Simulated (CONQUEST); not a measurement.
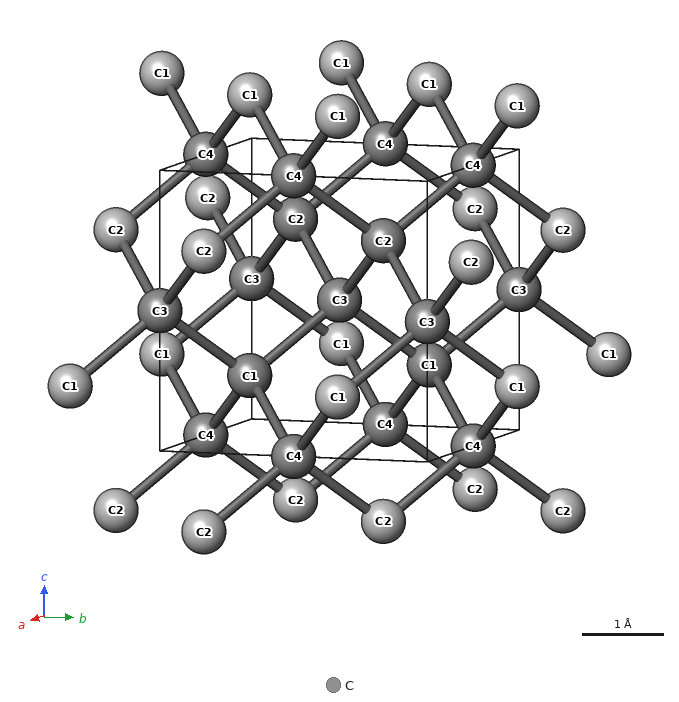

Fig. 1: The input geometry (ball-and-stick view of the cell 2 times as large as that of the calculation, set on its symmetry axes, seen slightly off an axis; neighbours outside the cell are drawn fainter; atoms are numbered from 1 in the order of the input). An atom can appear more than once, as a periodic image.

# C: single-point calculation at one volume of an equation of state

System: C (Fd-3m, 4 atoms in the cell).
Method: Kohn-Sham DFT of a periodic cell, PBEsol, PseudoDojo NC PBEsol, no spin polarisation (CONQUEST 1.3).

The structure derives from an entry of the Crystallography Open Database. It belongs to a series of runs on one base structure; here: volume scaled by 0.96.

Output:
```
Simulation cell dimensions:     4.7016 a0 x     4.7016 a0 x     6.6491 a0

      Atomic coordinates (a0)
         Atom         X         Y         Z  Species
            1    0.0000    2.3508    1.6623        1
            2    2.3508    0.0000    4.9868        1
            3    0.0000    0.0000    3.3245        1
            4    2.3508    2.3508    0.0000        1

         Monkhorst-Pack mesh:  10 x  10 x   8 gamma-centred
        This calculation includes non-local pseudopotentials,
         with a maximum core radius of      6.24713685

    Job title: C
    Job to be run: static calculation

    Ground state search:
      Support functions represented with PAO basis
      1:1 PAO to SF mapping
      Non-spin-polarised electrons
      Solving for the K matrix using diagonalisation
      Using Fermi-Dirac smearing

    Integration grid size:     24 x   24 x   36

    Integration grid spacing:  0.196 a0 x 0.196 a0 x 0.185 a0

    Number of species:  1
    --------------------------------------------------------
    |   #  mass (au)  Charge (e)  SF Rad (a0)  NSF  Label  |
    --------------------------------------------------------
    |   1     12.010       4.000        6.465   13  C      |
    --------------------------------------------------------
          SCF tolerance:                 0.00000100
          SCF iterations:               100

    LibXC version:  6. 2. 2
    Using the GGA functional Perdew, Burke & Ernzerhof SOL
    Using the GGA functional Perdew, Burke & Ernzerhof SOL

           radial cut-off to be used is taken to be max PAO cut-off radius for this species:    6.247137

           greatest ang. mom. for making density from PAOs:  2
    Minimum blocs/proc is      324. Maximum blocs/proc is      324
    set_atom_dens: In set_atomic_density, electrons :      16.000000000000
 matrix_size & matrix_size_padH =           52          52

    Screened ion int: energy:     -14.690623623126 Ha

    new_SC_potl: Starting.  Tolerance:  0.10000E-05

    PulayMixSC: Starting Pulay mixing, A_up =  0.500 A_dn =  0.500
    PulayMixSC: Spin non-polarised calculation.
          Harris-Foulkes Energy            :       -24.041930833459290 Ha
          (TS=0 as O(N) or entropic contribution is negligible)
          DFT Total Energy                 :       -23.983740484825240 Ha
          Total number of electrons        :        15.999999999999956
    PulayMixSC: Pulay iteration     1 residual:              0.10822E-01
          Harris-Foulkes Energy            :       -24.000758718797108 Ha
          (TS=0 as O(N) or entropic contribution is negligible)
          DFT Total Energy                 :       -23.993309374049389 Ha
          Total number of electrons        :        16.000004305016393
    PulayMixSC: Pulay iteration     2 residual:              0.43783E-02
          Harris-Foulkes Energy            :       -23.994714301985653 Ha
          (TS=0 as O(N) or entropic contribution is negligible)
          DFT Total Energy                 :       -23.994704043042567 Ha
          Total number of electrons        :        16.000006597697610
    PulayMixSC: Pulay iteration     3 residual:              0.45032E-03
          Harris-Foulkes Energy            :       -23.994706633342950 Ha
          (TS=0 as O(N) or entropic contribution is negligible)
          DFT Total Energy                 :       -23.994706072732320 Ha
          Total number of electrons        :        16.000007080257490
    PulayMixSC: Pulay iteration     4 residual:              0.32412E-04
          Harris-Foulkes Energy            :       -23.994706293984599 Ha
          (TS=0 as O(N) or entropic contribution is negligible)
          DFT Total Energy                 :       -23.994706156938527 Ha
          Total number of electrons        :        16.000007088201944
    PulayMixSC: Pulay iteration     5 residual:              0.15386E-04
          Harris-Foulkes Energy            :       -23.994706183620796 Ha
          (TS=0 as O(N) or entropic contribution is negligible)
          DFT Total Energy                 :       -23.994706183601579 Ha
          Total number of electrons        :        16.000007086259270
    PulayMixSC: Pulay iteration     6 residual:              0.19053E-06
    PulayMixSC: Reached SCF tolerance of  0.19053E-06 after      6 iterations
      | Number of electrons      =        16.000007
      |* band energy as 2Tr[K.H] =        -9.596237905049465 Ha
      |  screened ion-ion energy =       -14.690623623125886 Ha
      |  Ha correction           =        -0.631900123256470 Ha
      |  XC correction           =         0.924052172608976 Ha
      |* Harris-Foulkes energy   =       -23.994706183620796 Ha
      |* DFT total energy        =       -23.994706183601579 Ha
      |  estimated accuracy      =        -0.000000000019217 Ha

    force: Forces on atoms (Ha/a0)
    force:  Atom   X              Y              Z
    force:     1  -0.0000000000   0.0000000000   0.0000000000
    force:     2  -0.0000000000   0.0000000000  -0.0000000000
    force:     3   0.0000000000  -0.0000000000  -0.0000000000
    force:     4   0.0000000000   0.0000000000  -0.0000000000

    force: Maximum force :        0.00000000(Ha/a0) on atom         2 in z direction
    force: Force Residual:        0.00000000 Ha/a0
    force: Total stress:        -22.10802685     0.00000000    -0.00000000 GPa
                             0.00000000   -22.10802685    -0.00000000
                            -0.00000000    -0.00000000   -21.71491985
    force: Average pressure:     21.97699118 GPa

    force: Finished force
    get_E_and_F: Change in energy during last step of electronic optimisation:  0.11036E-06

    BIBLIOGRAPHY: Please consider citing the following references in the conquest.bib file

    CONQUEST:         Bowler2002pt, Miyazaki2004, Nakata2020
    Basis:            Bowler2019
    DM:               Bowler:2006xr
    Pseudopotentials: Hamann2013, Bowler2019
    XC references from LibXC:
```

File coords.dat:
```
    4.7016005938     0.0000000000     0.0000000000
    0.0000000000     4.7016005938     0.0000000000
    0.0000000000     0.0000000000     6.6490673240
4
  0.0000000000   0.5000000000   0.2500000000 1 T T T
  0.5000000000   0.0000000000   0.7500000000 1 T T T
  0.0000000000   0.0000000000   0.5000000000 1 T T T
  0.5000000000   0.5000000000   0.0000000000 1 T T T
```

This output came from the following input.

The input:
```
IO.Title C
IO.Coordinates coords.dat
IO.FractionalAtomicCoords T
IO.Iprint 2
IO.Iprint_init 1
General.NumberOfSpecies 1
General.PseudopotentialType hamann
AtomMove.TypeOfRun static
AtomMove.FullStress T
Grid.PointsAlongX 24
Grid.PointsAlongY 24
Grid.PointsAlongZ 36
DM.SolutionMethod diagon
Diag.MPMesh T
Diag.GammaCentred T
Diag.MPMeshX 10
Diag.MPMeshY 10
Diag.MPMeshZ 8
Diag.kT 0.00183747
minE.SCTolerance 1e-6
SC.MaxIters 100
IO.AtomChargeOutput T
%block ChemicalSpeciesLabel
1 12.010 C
%endblock
```

Command:
```bash
OMP_NUM_THREADS=1 Conquest
```

Results in brief:

| quantity | value |
| --- | --- |
| outcome | converged |
| space group (tolerance 0.01 Å) | Fd-3m (227) |
| electrons treated | 16 |
| free energy | −652.9292 eV |
| gap on the k-point mesh | 4.24 eV |
| pressure | 21.98 GPa |
| largest force (length of the vector) | under 0.001 eV/Å |
| hardware | 1 thread of Intel Xeon @ 2.90GHz (Ice Lake), 128 GiB of memory available, shared host |
| wall time | 4.7 min |
| peak memory | 0.4 GiB |

The cell is under a pressure of 22 GPa at this level, so it is not at its volume of zero pressure.
